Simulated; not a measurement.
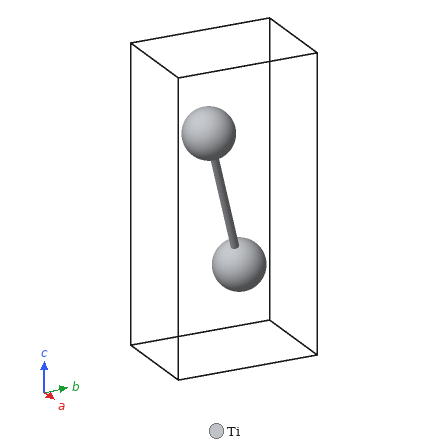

System: Ti, space group P6_3/mmc (No. 194). The picture shows the conventional cell.

Starting cell:
```cif
data_structure
_symmetry_space_group_name_H-M 'P 1'
_symmetry_Int_Tables_number 1
_cell_length_a 2.9500
_cell_length_b 2.9500
_cell_length_c 4.6800
_cell_angle_alpha 90.000
_cell_angle_beta 90.000
_cell_angle_gamma 120.000
_cell_volume 35.27
loop_
_atom_site_label
_atom_site_type_symbol
_atom_site_fract_x
_atom_site_fract_y
_atom_site_fract_z
_atom_site_occupancy
Ti1 Ti 0.33333 0.66667 0.25000 1
Ti2 Ti 0.66667 0.33333 0.75000 1
```

Method: volume and cell lengths of one structure relaxed by several density functionals; plane waves with PAW datasets, Γ-centred k mesh. All runs: no spin polarisation.

- occupations: Gaussian
- smearing width: 0.1 eV

The space group named is that of the starting cell.

Describe the result: the volume by functional. The cases: LDA; PBE; PBE+D3(BJ).

LDA gives 16.11 Å³/atom, PBE+D3(BJ) 16.50 Å³/atom and PBE 17.39 Å³/atom.

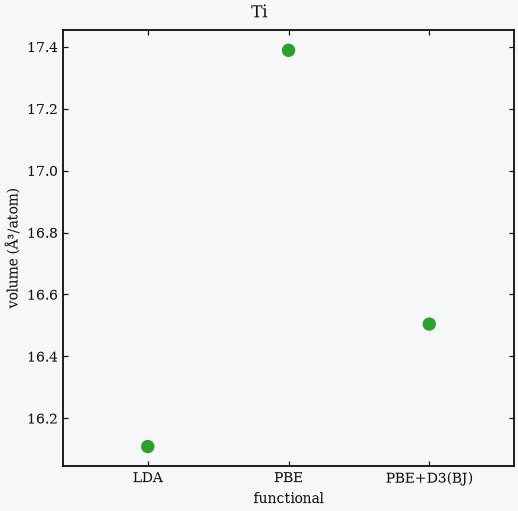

Timing: 3 of the runs behind this (inputs of 2 atoms) needed 26 to 48 s of wall time each, on one thread of Arm Neoverse V2 or Intel Xeon Platinum 8259CL (Skylake/Cascade Lake). The hosts were shared, and the program was a development build.
